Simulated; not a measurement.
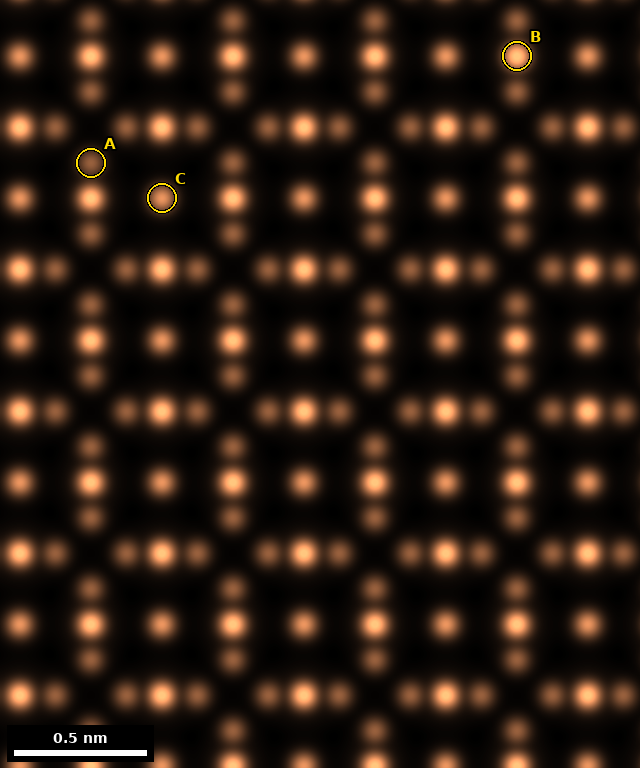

Dark-field STEM-like image of Nb$_{3}$Pb (Pm-3n, No. 223) along [001]. Simulation: incoherent imaging, intensity Z^1.7 per atom, probe width 0.69 Å, thin sample. The probe carries 15 % of its weight in a tail 2.5 times as wide. The display is stretched by a gamma of 0.65; percentages refer to the linear signal. Structure: the geometry relaxed with DFT, PAW plane waves, pbe.

```
Pb Nb
1.0
     5.37177    0.00000    0.00000
     0.00000    5.37177    0.00000
     0.00000    0.00000    5.37177
Pb Nb
2 6
Direct
  0.00000 0.00000 0.00000
  0.50000 0.50000 0.50000
  0.25000 0.00000 0.50000
  0.50000 0.75000 0.00000
  0.75000 0.00000 0.50000
  0.50000 0.25000 0.00000
  0.00000 0.50000 0.75000
  0.00000 0.50000 0.25000
```

### Assign the marked columns.

A: Nb (1 Nb per 5.37 Å along the beam; about 30 % of the brightest peak). B: Pb (1 Pb per 5.37 Å along the beam; the brightest kind). C: Nb (2 Nb per 5.37 Å along the beam; about 60 % of the brightest peak). Brightness is counted from the darkest point of the image.

The run behind this (8 atoms in its input) took 44 s (wall time) on 2 threads (processor not recorded). Launch command: `dft run input.yaml --threads 2 --pin off --max-ram 3584MiB --backend cpu --events-out ev --progress --plain --runs-dir out`. The program was a development build.
